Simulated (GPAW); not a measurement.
# AlGaN2 (P-4m2) in GPAW: convergence with basis set

Aim: find how far basis set must go before the results for AlGaN2 settle, at PBE. This setting moves, with any that are tied to it; all else stays.

All numbers are computed with GPAW 26.7.0; they aren't measurements. Logs are shortened: lines on timing, memory, paths and dates and some standing lists are left out, and cuts for length are marked. The log counts tension as positive stress, the text compression.

### Step 1. Starting point

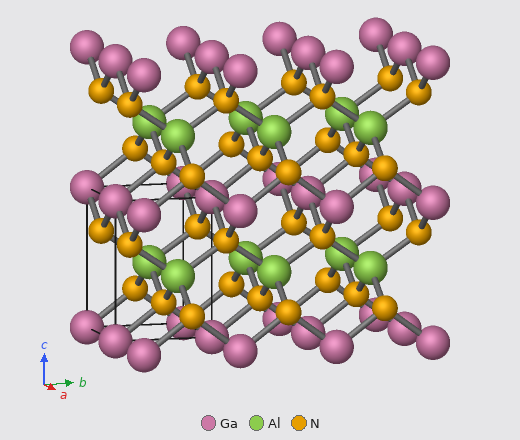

The structure, seen slightly off an axis (gallium pink, aluminium green, nitrogen amber).

The cell comes from a database or a generator and needn't be the stable form of this composition.

### Step 2. With basis set lcao:sz(dzp)

Input file run.py:

```python
from ase.dft.bandgap import bandgap
from ase.io import read, write
from gpaw import GPAW

atoms = read('AlGaN2.xyz')

calc = GPAW(mode='lcao',
            h=0.16,
            basis='sz(dzp)',
            xc='PBE',
            kpts={'size': (7, 7, 5), 'gamma': True},
            occupations={'name': 'fermi-dirac', 'width': 0.05},
            convergence={'density': 1e-05, 'energy': 1e-05},
            maxiter=100,
            txt='gpaw.txt')
atoms.calc = calc
energy = atoms.get_potential_energy()
forces = atoms.get_forces()
calc.write('gs.gpw')
write('result.traj', atoms)
print(f'Energy: {energy:.6f} eV')
print('Forces (eV/A):')
print(forces.round(4))
print('Fermi level:', round(calc.get_fermi_level(), 4), 'eV')
print(f'Gap: {bandgap(calc)[0]:.4f} eV, direct: {bandgap(calc, direct=True)[0]:.4f} eV')
```

Input file AlGaN2.xyz:

```xyz
4
Lattice="3.1408770487 0.0000000000 0.0000000000 0.0000000000 3.1408770487 0.0000000000 0.0000000000 0.0000000000 4.4238379400" Properties=species:S:1:pos:R:3 pbc="T T T"
Ga     0.0000000000      0.0000000000      0.0000000000
Al     1.5704385244      1.5704385244      2.2119189700
N      0.0000000000      1.5704385244      1.1578740638
N      1.5704385244      0.0000000000      3.2659638762
```

Potentials or basis: GPAW PAW data sets (gpaw-data 1.2.1), lcao:sz(dzp).

Launch:

```sh
$ OMP_NUM_THREADS=1 python run.py
```

Wall time 81 s (1 thread of Arm Neoverse V1, shared host); peak memory 0.2 GiB.

Results:

| Item | Value |
| --- | --- |
| Free energy | -24.2806 eV |
| Largest force | 0.264 eV/Å |
| Band gap on the k mesh | 2.90 eV, direct |

### Step 3. With basis set lcao:szp(dzp)

run.py, as its differences from that of step 2:

```diff
@@ -8,3 +8,3 @@
             h=0.16,
-            basis='sz(dzp)',
+            basis='szp(dzp)',
             xc='PBE',
```

AlGaN2.xyz is that of step 2.

Potentials or basis: GPAW PAW data sets (gpaw-data 1.2.1), lcao:szp(dzp).

Launch:

```sh
$ OMP_NUM_THREADS=1 python run.py
```

It took 6 min on 1 thread of Arm Neoverse V1, shared host; peak memory 0.24 GiB.

Results:

- Free energy: -25.4840 eV
- Largest force: 0.644 eV/Å
- Band gap on the k mesh: 3.25 eV, direct

### Step 4. With basis set lcao:dz(dzp)

run.py, as its differences from that of step 3:

```diff
@@ -8,3 +8,3 @@
             h=0.16,
-            basis='szp(dzp)',
+            basis='dz(dzp)',
             xc='PBE',
```

AlGaN2.xyz is that of step 3.

Potentials or basis: GPAW PAW data sets (gpaw-data 1.2.1), lcao:dz(dzp).

Launch:

```sh
$ OMP_NUM_THREADS=1 python run.py
```

Wall time 1.9 min (1 thread of Arm Neoverse V1, shared host); peak memory 0.21 GiB.

What came out:

- Free energy: -25.0729 eV
- Largest force: 0.450 eV/Å
- Band gap on the k mesh: 2.80 eV, direct

### Step 5. With basis set lcao:dzp

run.py, as its differences from that of step 4:

```diff
@@ -8,3 +8,3 @@
             h=0.16,
-            basis='dz(dzp)',
+            basis='dzp',
             xc='PBE',
```

AlGaN2.xyz is that of step 4.

Potentials or basis: GPAW PAW data sets (gpaw-data 1.2.1), lcao:dzp.

Launch:

```sh
$ OMP_NUM_THREADS=1 python run.py
```

Wall time 7.2 min (1 thread of Arm Neoverse V1, shared host); peak memory 0.27 GiB.

It converged, with:

```yaml
Free_energy: -25.7972 eV
Largest_force: 0.630 eV/Å
Band_gap_on_the_k_mesh: 2.92 eV, direct
```

### Step 6. With basis set fd

run.py, as its differences from that of step 5:

```diff
@@ -6,5 +6,4 @@
 
-calc = GPAW(mode='lcao',
+calc = GPAW(mode='fd',
             h=0.16,
-            basis='dzp',
             xc='PBE',
@@ -12,2 +11,3 @@
             occupations={'name': 'fermi-dirac', 'width': 0.05},
+            nbands=18,
             convergence={'density': 1e-05, 'energy': 1e-05},
```

AlGaN2.xyz is that of step 5.

Potentials or basis: GPAW PAW data sets (gpaw-data 1.2.1), fd.

Launch:

```sh
$ OMP_NUM_THREADS=1 python run.py
```

Run time: 56 s. Hardware: 1 thread of Arm Neoverse V1, shared host; peak memory 0.32 GiB.

The run converged. Its results:

```yaml
Free_energy: -26.9273 eV
Largest_force: 0.438 eV/Å
Band_gap_on_the_k_mesh: 2.92 eV, direct
```

### Step 7. With basis set pw

run.py, as its differences from that of step 6:

```diff
@@ -2,3 +2,4 @@
 from ase.io import read, write
-from gpaw import GPAW
+from ase.units import GPa
+from gpaw import GPAW, PW
 
@@ -6,4 +7,3 @@
 
-calc = GPAW(mode='fd',
-            h=0.16,
+calc = GPAW(mode=PW(800),
             xc='PBE',
@@ -18,2 +18,3 @@
 forces = atoms.get_forces()
+stress = atoms.get_stress()
 calc.write('gs.gpw')
@@ -23,2 +24,3 @@
 print(forces.round(4))
+print('Stress (GPa):', (stress / GPa).round(3))
 print('Fermi level:', round(calc.get_fermi_level(), 4), 'eV')
```

AlGaN2.xyz is that of step 6.

Potentials or basis: GPAW PAW data sets (gpaw-data 1.2.1), pw.

Launch:

```sh
$ OMP_NUM_THREADS=1 python run.py
```

gpaw.txt:

```text
__  _  _
 | _ |_)|_||  |
 |__||  | ||/\| - 26.7.0

Input parameters:
  mode=PW(ecut=800.0),
  convergence={'density': 1e-05, 'energy': 1e-05},
  kpts=MonkhorstPack(size=(7, 7, 5), gamma=True),
  maxiter=100,
  nbands=18,
  occupations=Occupations(name='fermi-dirac', width=0.05),
  xc=XC(name='PBE')

Diagonalizing LCAO Hamiltonian
Converting LCAO to pw mode
   .-------.
  /|       |
 * |       |
 | | NAl   |
 | |       |
 |N.-------.
 |/       /
 Ga------*

Atoms  # Å, Bohr magnetons
|   | symbol |        x |        y |        z |    initial magnetic moments |
|---|--------|----------|----------|----------|-----------------------------|
| 0 |     Ga | 0.000000 | 0.000000 | 0.000000 | ( 0.0000,  0.0000,  0.0000) |
| 1 |     Al | 1.570439 | 1.570439 | 2.211919 | ( 0.0000,  0.0000,  0.0000) |
| 2 |      N | 0.000000 | 1.570439 | 1.157874 | ( 0.0000,  0.0000,  0.0000) |
| 3 |      N | 1.570439 | 0.000000 | 3.265964 | ( 0.0000,  0.0000,  0.0000) |

Unit cell  # Å
| periodic |        x |        y |        z |  lengths |    angles |
|----------|----------|----------|----------|----------|-----------|
|      yes | 3.140877 | 0.000000 | 0.000000 | 3.140877 | 90.000000 |
|      yes | 0.000000 | 3.140877 | 0.000000 | 3.140877 | 90.000000 |
|      yes | 0.000000 | 0.000000 | 4.423838 | 4.423838 | 90.000000 |

Number of symmetries: 8
Symmetry operations  # r_c * U_cc + t_c -> r_c
|   | kind |            matrix            |
|---|------|------------------------------|
| 0 |  E   |  1, 0, 0,  0, 1, 0,  0, 0, 1 |
| 1 |  σ   |  1, 0, 0,  0,-1, 0,  0, 0, 1 |
| 2 |  C2  |  0, 1, 0,  1, 0, 0,  0, 0,-1 |
| 3 |  S4  |  0, 1, 0, -1, 0, 0,  0, 0,-1 |
| 4 |  S4  |  0,-1, 0,  1, 0, 0,  0, 0,-1 |
| 5 |  C2  |  0,-1, 0, -1, 0, 0,  0, 0,-1 |
| 6 |  σ   | -1, 0, 0,  0, 1, 0,  0, 0, 1 |
| 7 |  C2  | -1, 0, 0,  0,-1, 0,  0, 0, 1 |

BZ-sampling:
  Number of BZ points: 245
  Number of IBZ points: 30

  Monkhorst-Pack size: [7, 7, 5]
  Monkhorst-Pack shift: [0, 0, 0]

K-points  # in reciprocal-cell coordinates
|     |                                coordinates |     weight |
|-----|--------------------------------------------|------------|
|   0 | (  0.00000000,   0.00000000,   0.00000000) | 0.00408163 |
|   1 | (  0.00000000,   0.00000000,   0.20000000) | 0.00816327 |
|   2 | (  0.00000000,   0.00000000,   0.40000000) | 0.00816327 |
|   3 | (  0.14285714,   0.00000000,   0.00000000) | 0.01632653 |
|   4 | (  0.14285714,   0.00000000,   0.20000000) | 0.03265306 |
|   5 | (  0.14285714,   0.00000000,   0.40000000) | 0.03265306 |
|   6 | (  0.14285714,   0.14285714,   0.00000000) | 0.01632653 |
|   7 | (  0.14285714,   0.14285714,   0.20000000) | 0.03265306 |
|   8 | (  0.14285714,   0.14285714,   0.40000000) | 0.03265306 |
|   9 | (  0.28571429,   0.00000000,   0.00000000) | 0.01632653 |
| ... |                                            |            |
|  29 | (  0.42857143,   0.42857143,   0.40000000) | 0.03265306 |

Plane wave coefficients: 2262
Cutoff: 800.0 eV

Spin-components: 1 (collinear spins)
Bands:           18
Projectors:      20
Spin-degeneracy: 2
Datatype:        complex128

Parallelization:
  kpt:    1
  domain: 1
  band:   1

Density:
  Valence electrons: 16.0
  Components: 1
  Grid points: [21 21 30]
  Charge: 0.0  # |e|

Potential:
  Grid points: [21 21 30]

species:
  Ga:
    name:    Gallium
    Z:       31.0
    valence: 3
    core:    28
    charge:  0.0  # [|e|]
    compensation charges:
      type: gauss
      rc: 0.37  # [Å]
      lmax: 2
    cutoffs:
      filter: 2.06  # [Å]
      core: 4.17  # [Å]
    projectors
    | kind |    occ | energy [eV] | rcut [Å] |
    |------|--------|-------------|----------|
    |   4s |  2.000 |      -8.945 |    1.164 |
    |   4p |  1.000 |      -2.580 |    1.164 |
    |    s |        |      18.266 |    1.164 |
    |    p |        |      24.631 |    1.164 |
    |    d |        |       0.000 |    1.164 |

    Using partial waves for Ga as LCAO basis

  Al:
    name:    Aluminium
    Z:       13.0
    valence: 3
    core:    10
    charge:  0.0  # [|e|]
    compensation charges:
      type: gauss
      rc: 0.34  # [Å]
      lmax: 2
    cutoffs:
      filter: 1.91  # [Å]
      core: 2.36  # [Å]
    projectors
    | kind |    occ | energy [eV] | rcut [Å] |
    |------|--------|-------------|----------|
    |   3s |  2.000 |      -7.753 |    1.085 |
    |   3p |  1.000 |      -2.712 |    1.085 |
    |    s |        |      19.459 |    1.085 |
    |    p |        |      24.499 |    1.085 |
    |    d |        |       0.000 |    1.085 |

    Using partial waves for Al as LCAO basis

  N:
    name:    Nitrogen
    Z:       7.0
    valence: 5
    core:    2
    charge:  0.0  # [|e|]
    compensation charges:
      type: gauss
      rc: 0.18  # [Å]
      lmax: 2
    cutoffs:
      filter: 1.11  # [Å]
      core: 0.96  # [Å]
    projectors
    | kind |    occ | energy [eV] | rcut [Å] |
    |------|--------|-------------|----------|
    |   2s |  2.000 |     -18.583 |    0.603 |
    |   2p |  3.000 |      -7.089 |    0.529 |
    |    s |        |       8.629 |    0.603 |
    |    p |        |      20.123 |    0.529 |
    |    d |        |       0.000 |    0.577 |

    Using partial waves for N as LCAO basis

Reference energy: -62451.537802  # eV

eigensolver:
  PPCG
  Converge bands: occupied
  niter=2

density mixing:
  MSR1-Mixer
  Pratt-step length: 0.05
  Maximum mixing coefficient: 0.75
  Old densities: 10
  SVD Regularization: 0.005
  Good broyden scale: 1.0
  Trust region scale: 1.0
  Backstep threshold: 4.0
  History deletion threshold: 6.0
  Fourier metric: weight=20.0, sigma=0.015

occupation numbers:
  Fermi-Dirac:
    width: 0.0500  # eV

poisson solver:
  ecut: 6400.0  # eV

xc functional:
  name: PBE with 2 nearest neighbor stencil

convergence criteria:
- Maximum integral of absolute [dens]ity change: 1e-05 electrons / valence electron
- Maximum [total energy] change in last 3 cyles: 1e-05 eV / valence electron
- Maximum integral of absolute [eigenst]ate change: 4e-08 eV^2 / valence electron
maximum number of iterations: 100

SCF iterations
|iter     | |      energy | eigst |  dens |
|---------|-|-------------|-------|-------|
|iter:   1| |  -30.869065 | -0.13 |       |
|iter:   2| |  -29.808347 | -1.84 | -0.55 |
|iter:   3| |  -26.863032 | -0.59 | -0.61 |
|iter:   4| |  -26.871051 | -2.86 | -1.26 |
|iter:   5| |  -26.878169 | -3.36 | -1.54 |
|iter:   6| |  -26.878270 | -5.13 | -2.73 |
|iter:   7| |  -26.878295c| -6.19 | -3.10 |
|iter:   8| |  -26.878296c| -7.51c| -3.82 |
|iter:   9| |  -26.878296c| -7.61c| -4.56 |
|iter:  10| |  -26.878296c| -8.57c| -5.25c|

Converged in 10 steps
Energy contributions relative to reference atoms: (reference = -62451.537802)

Energy contributions:
  Kinetic:          52.608602
  Coulomb:         -46.017087
  Zero:              0.229472
  External:          0.000000
  Xc:              -33.699284
  Entropy:          -0.000000
  Spinorbit:         0.000000
  ----------------------------
  Free energy:     -26.878296
  Extrapolated:    -26.878296

dipole moment: (-15.710347, -15.710347, -11.157475)  # |e|*Ang

Fermi level: 7.255
Eigenvalues  # (at kpt = [0.000, 0.000, 0.000])
| band index |      eig [eV] | occ [0-2] |
|------------|---------------|-----------|
|          0 |        -9.226 |     2.000 |
|          1 |        -6.353 |     2.000 |
|          2 |         0.679 |     2.000 |
|          3 |         3.946 |     2.000 |
|          4 |         3.946 |     2.000 |
|          5 |         6.015 |     2.000 |
[... 8 lines left out ...]
|         14 |        19.022 |     0.000 |
|         15 |        21.170 |     0.000 |
|        ... |               |           |
|         17 |        24.493 |     0.000 |

Gap: 2.917 eV
Transition (v -> c):
  (s=0, k=0, n=7, [0.00, 0.00, 0.00]) -> (s=0, k=0, n=8, [0.00, 0.00, 0.00])
No difference between direct/indirect transitions

Forces  # eV/Ang
|        x |       y |        z |
|----------|---------|----------|
|  0.00000 | 0.00000 |  0.00000 |  # Ga   0
|  0.00000 | 0.00000 |  0.00000 |  # Al   1
| -0.00000 | 0.00000 |  0.45887 |  # N    2
|  0.00000 | 0.00000 | -0.45887 |  # N    3

Stress tensor  # eV/Ang^3
|         x |         y |         z |
|-----------|-----------|-----------|
| -0.058741 |  0.000000 |  0.000000 |
|  0.000000 | -0.058741 |  0.000000 |
|  0.000000 |  0.000000 | -0.060731 |

# Writing to gs.gpw (mode='')
```

It took 22 s on 1 thread of Arm Neoverse V1, shared host; peak memory 0.18 GiB.

Results:

```
Free energy            : -26.8783 eV
Pressure               : 9.5 GPa
Largest force          : 0.459 eV/Å
Band gap on the k mesh : 2.92 eV, direct
```

### Step 8. Result

```csv
basis set,"energy less the tightest run, at zero smearing (meV/atom)",largest force (eV/Å),gap on the mesh (eV),SCF cycles,CPU time (s),peak memory (GiB)
lcao:sz(dzp),649.42,0.264,2.901,9,81,0.2
lcao:szp(dzp),348.57,0.644,3.250,10,360,0.24
lcao:dz(dzp),451.36,0.450,2.797,9,120,0.21
lcao:dzp,270.29,0.630,2.919,10,430,0.27
fd,-12.26,0.438,2.922,13,56,0.32
pw,0.00,0.459,2.917,10,22,0.18
```

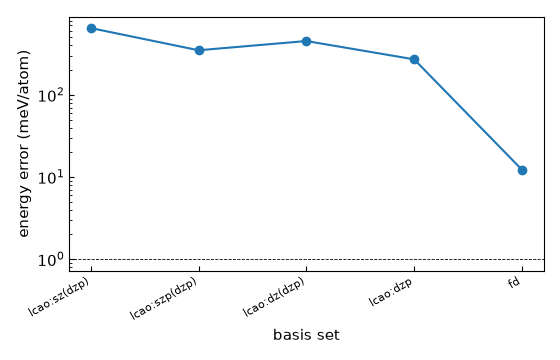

Size of the energy error against the tightest run, which is left out; errors under 0.01 meV/atom are drawn at 0.01, and the dashed line marks 1 meV/atom.

Against the tightest run, the gap on the mesh stays within 0.01 eV from lcao:dzp on. Not settled before the last step: the energy (to 1 meV/atom), the largest force (to 0.005 eV/Å). The tightest run that finished is the yardstick and may itself not be fully converged.
